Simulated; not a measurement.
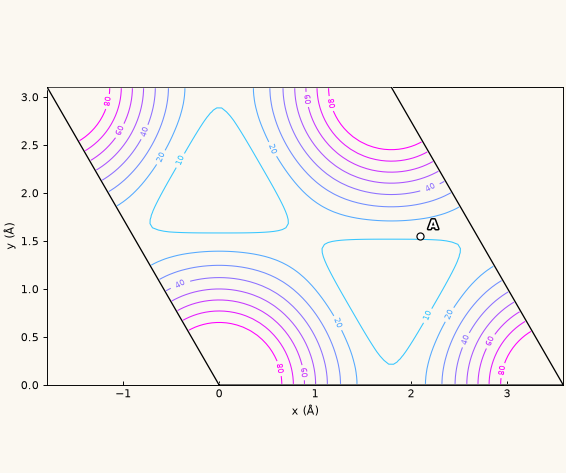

A bilayer of two Ti₂Te₂P sheets, the upper one turned by 180 degrees about the normal (10 atoms in the cell). The upper layer of a bilayer is slid over the lower one; relaxed at each slide: nothing; the origin of the map has Te6 above Te5; the distance between the facing planes is held at 3.73 Å. Places are given modulo a cell vector. The map is drawn in real space over the plane of the slide. The grid has 6 × 6 points; 7 points were computed and 29 follow by symmetry. Energies: mJ/m², counted from the lowest grid point. At a held distance the lowest stacking need not be the one that binds best once the distance relaxes. All numbers below come from DFT PBE+D3(BJ), scalar-relativistic, plane waves, PAW. Settings: cutoff 420 eV, k-mesh 9×9×1, gaussian smearing 0.1 eV, no spin polarisation.

The picture shows contour lines labelled in mJ/m² (none above 80), the outline of one cell of the plane, the point A. Between grid points the surface is interpolated.

Question: Is A at rest? If not, where is it pushed?

Answer: A, at (5/6, 3/6) of the cell vectors, is not a stationary point. The computed force is 0.028 eV/Å in the plane, pointing down in the picture (components 0.000 and −0.028 eV/Å, for the cell of 11.13 Å², or 41 mJ/m² for each Å).

The run behind this (10 atoms in its input) needed 6.4 min of wall time on one thread of Intel Xeon Platinum 8259CL (Skylake/Cascade Lake). Launch command: `dft run input.yaml --threads 1 --pin off --max-ram 3072MiB --backend cpu --events-out ev --progress --plain --runs-dir out`. The host was shared, and the program was a development build.
